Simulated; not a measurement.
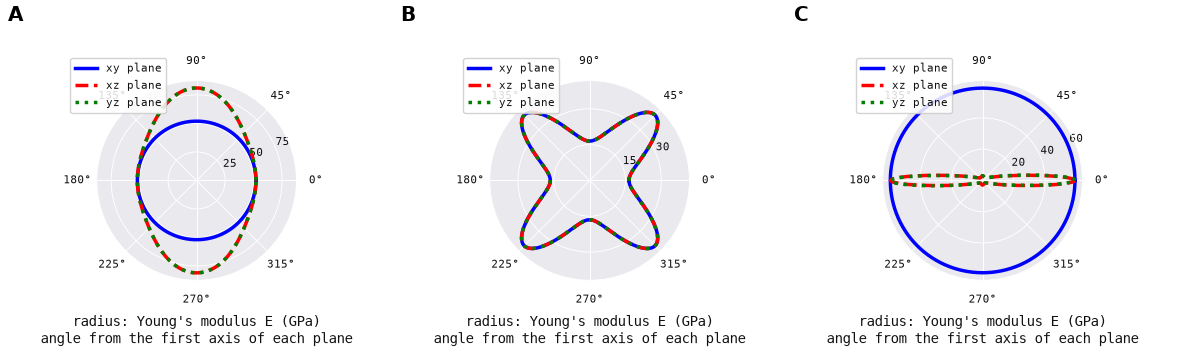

Each panel shows the Young's modulus as a function of direction in the xy, xz and yz planes for one of these solids: BaS, P6_3/mmc (No. 194), 31.9 Å³/atom; MgCl₂, P-3m1 (No. 164), 23.9 Å³/atom; SrO, F-43m (No. 216), 21.2 Å³/atom.

Computed with an electronic-structure code: plane-wave density functional theory, PAW datasets, Gaussian smearing 0.05 eV: elastic constants from the stress of strained cells with relaxed atoms, Voigt order in the Cartesian frame of the cell vectors, engineering shear strains. Level: PBEsol, no spin polarisation.

Match the panels to the solids.

A is BaS (E along x, y, z: 52, 52, 81.1 GPa); B is SrO (E along x, y, z: 16.5, 16.5, 16.5 GPa); C is MgCl₂ (E along x, y, z: 59.1, 59.1, 2.97 GPa).

Timing: 3 timed runs behind this (PBEsol elastic-constant; inputs of 2 to 4 atoms) took 34 s to 1.7 min of wall time each, on 4 threads (processor not recorded). The program was a development build.
